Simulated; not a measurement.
Consider TiH₂.

Space group Fm-3m.

```
Ti H
1.0
     4.43160    0.00000    0.00000
     0.00000    4.43160    0.00000
     0.00000    0.00000    4.43160
Ti H
4 8
Direct
  0.00000 0.00000 0.00000
  0.50000 0.50000 0.00000
  0.50000 0.00000 0.50000
  0.00000 0.50000 0.50000
  0.25000 0.25000 0.25000
  0.75000 0.75000 0.25000
  0.75000 0.25000 0.75000
  0.25000 0.75000 0.75000
  0.75000 0.25000 0.25000
  0.25000 0.75000 0.25000
  0.25000 0.25000 0.75000
  0.75000 0.75000 0.75000
```

These are results of DFT PBE, scalar-relativistic, plane waves, PAW, not measurements.

Which states lie at the band edges, or at the Fermi level if it is a metal?

The calculation finds no gap at the Fermi level.
The states at the Fermi level: Ti 3d (over 95 %) by Löwdin projection on a minimal orbital set; in space Ti about 80 % and H about 20 %. The two measures disagree here: the projection uses a minimal set of atomic orbitals, while the spatial cells share out diffuse density by volume.

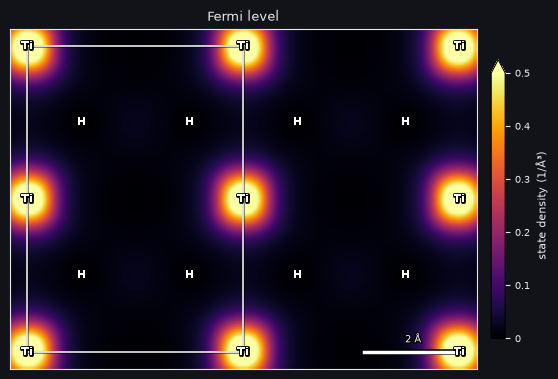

Computed densities of these states (window −0.25 to +0.25 eV about the Fermi level) on the (011) plane of the conventional cell.

In a PAW calculation such maps are meaningful between the atoms, not at the nuclei.

Run time: 2.1 s on 1 thread of Arm Neoverse V1, on a shared host, peak memory 0.3 GiB.
